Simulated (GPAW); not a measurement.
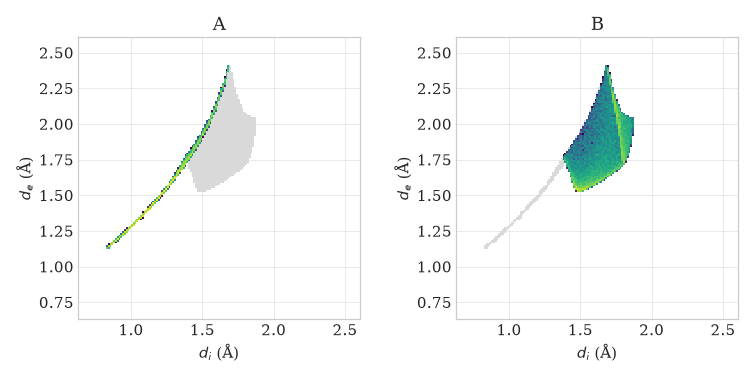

Fingerprint plots of the Hirshfeld surface computed for one C2 unit (covalently bonded non-metal atoms) in K2PtC2 (P-3m1), each panel colouring one kind of contact over the whole plot in grey. The kinds are C···K, C···Pt, in shuffled order.

The surface is where the fragment's share of the procrystal density (the sum of the densities of spherically averaged neutral Hartree-Fock atoms) equals one half. d_i and d_e are the distances from the surface to the nearest nucleus inside and outside. From Rb on the atoms have core potentials, so only their outer electrons count.

Origin of the cell: a cell listed in the Materials Project, as set up for an electronic-structure calculation.

```cif
data_structure
_symmetry_space_group_name_H-M 'P-3m1'
_symmetry_Int_Tables_number 164
_cell_length_a 5.1383
_cell_length_b 5.1383
_cell_length_c 5.1945
_cell_angle_alpha 90.000
_cell_angle_beta 90.000
_cell_angle_gamma 120.000
_cell_volume 118.77
loop_
_atom_site_label
_atom_site_type_symbol
_atom_site_symmetry_multiplicity
_atom_site_Wyckoff_symbol
_atom_site_fract_x
_atom_site_fract_y
_atom_site_fract_z
_atom_site_occupancy
Pt1 Pt 1 b 0.00000 0.00000 0.50000 1
K1 K 2 d 0.66667 0.33333 0.22176 1
C1 C 2 c 0.00000 0.00000 0.12211 1
```

Question: Which panel shows which contact, and what share of the surface does each take?

Answer: A: C···Pt, 35 % of the area, smallest d_i + d_e about 2.0 Å. B: C···K, 65 % of the area, smallest d_i + d_e about 3.0 Å.

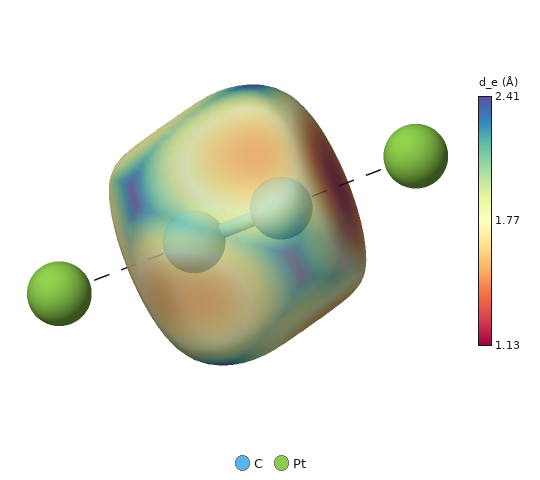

Hirshfeld surface computed for one C2 unit (covalently bonded non-metal atoms) in K2PtC2 (P-3m1), coloured by d_e. Dashed lines lead to the closest neighbours outside.

The PBE single point behind this (5 atoms in its input) took 2 min on one thread of Arm Neoverse V2. The host was shared with other jobs.
